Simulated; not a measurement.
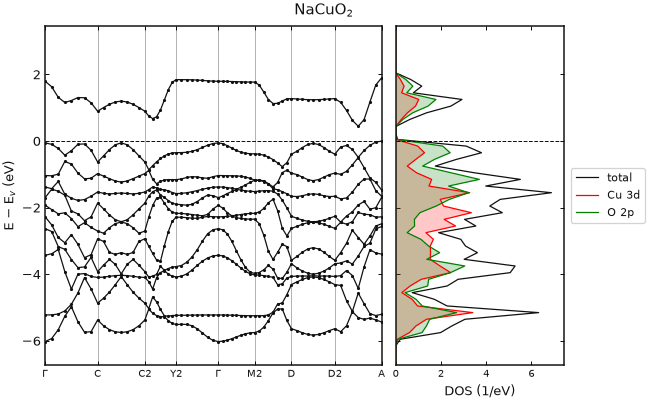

Simulated data, not a measurement (program: the program).

Band structure and density of states. Energies are counted from the top of the valence band. The path runs straight from each named point to the next. The partial curves are projected on Löwdin-orthogonalised atomic shells.

This input was run:

```
crystal:
  lattice:
    - [3.1770277081, -1.374, 0.0]
    - [3.1770277081, 1.374, 0.0]
    - [-3.1215948533, 0.0, 5.24582714]
  atoms:
    - { symbol: Na, position: [0.5, 0.5, 0.5] }
    - { symbol: Cu, position: [0.0, 0.0, 0.0] }
    - { symbol: O, position: [0.655, 0.655, 0.23] }
    - { symbol: O, position: [0.345, 0.345, 0.77] }
kpoints:
  mp_grid: { grid: [15, 15, 7] }
  band_path:
    path:
      - [0.0, 0.0, 0.0]
      - [-0.313317243, 0.313317243, 0.0]
      - [-0.686682757, -0.313317243, 0.0]
      - [-0.5, -0.5, 0.0]
      - [0.0, 0.0, 0.0]
      - [-0.5, -0.5, 0.5]
      - [-0.7203859503, -0.2796140497, 0.5]
      - [-0.2796140497, 0.2796140497, 0.5]
      - [0.0, 0.0, 0.5]
    npoints: 8
scf:
  occupations: { method: fermi_dirac, width: 0.03 }
hamiltonian:
  xc: pbe
  pseudopotentials: { kind: paw }
output:
  forces: true
  stress: true
  eigenvalues: true
  efg: { contact_densities: true }
  populations: true
  bader: true
  dos: { projected: true, de: 0.2, e_range: [-14, 8] }
```

**Is there a gap? Give its size, its kind and where the band edges lie.**

The bands leave a gap. The gap along this path is 0.45 eV and indirect, from the valence-band top at A to the conduction-band bottom between D2 and A; the smallest direct gap is 0.87 eV, between D2 and A.

**How wide is the upper valence band?**

The upper group of valence states starts about 6.0 eV under the valence-band top, with a gap beneath it; it holds about 20 electrons a cell.

Timing: the run behind this (4 atoms in its input) needed 37 s on one thread (processor not recorded). The program was a development build.
